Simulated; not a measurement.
Ti

Input file:

```
crystal:
  lattice:
    - [0.0, -2.03, -2.03]
    - [2.03, 0.0, -2.03]
    - [2.03, -2.03, 0.0]
  atoms:
    - { symbol: Ti, position: [0.0, 0.0, 0.0] }
basis:
  ecutwfc: 500
kpoints:
  mp_grid: { grid: [18, 18, 18] }
hamiltonian:
  xc: r2scan
scf:
  occupations: { method: gaussian, width: 0.1 }
output:
  forces: true
  stress: true
  eigenvalues: true
  write_density: true
  write_potential: true
  elf: true
  volumetric_format: npy
relax:
  adjacent_minimum: "off"
  f_tol: 0.005
  max_steps: 80
  cell: { stress_tol: 0.05 }
```

Run with:

```sh
dft run input.yaml --threads 2 --pin off --max-ram 5120MiB --backend cpu --events-out ev --progress --plain --runs-dir out
```

Below, planes, directions and counts refer to the conventional cell (a = 4.11 Å, b = 4.11 Å, c = 4.11 Å, α = 90.00°, β = 90.00°, γ = 90.00°).

The fields are those of the run's last geometry, not of the input's.

Space group Fm-3m; computed without spin polarisation.

These are results of DFT r2SCAN, scalar-relativistic, plane waves, PAW, not measurements.

Question: Predict the valence pseudo-density and electron localisation function between the atoms.

Answer: Ti–Ti (2.91 Å): ρ is about 0.19 e/Å³ halfway; the ELF is about 0.25 at the midpoint: no localised pair shows between them.
The ELF has a maximum of about 0.80 in the space between the atoms, 2.0 Å from six Ti atoms, on no atom or two-centre bond.

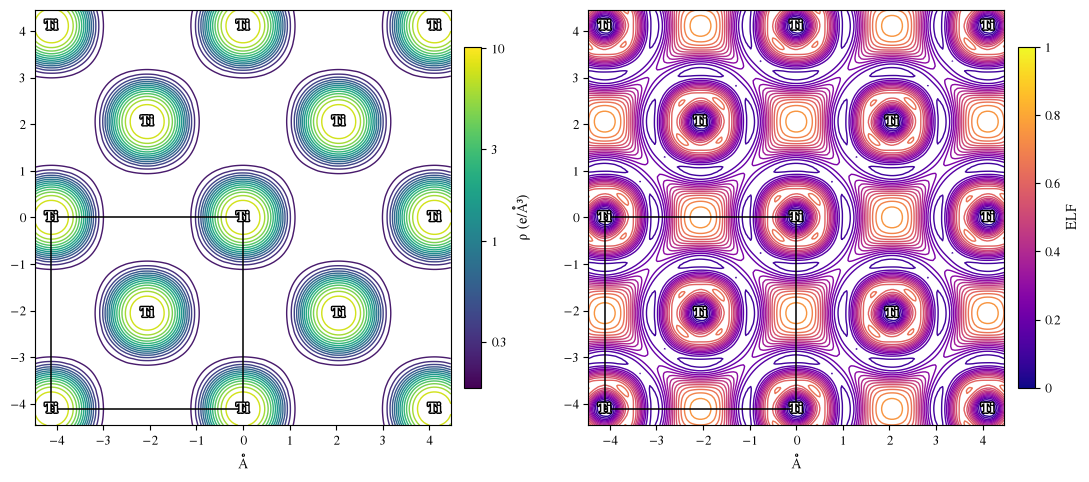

Computed valence pseudo-density and electron localisation function on the (100) plane of the conventional cell, in this order. 
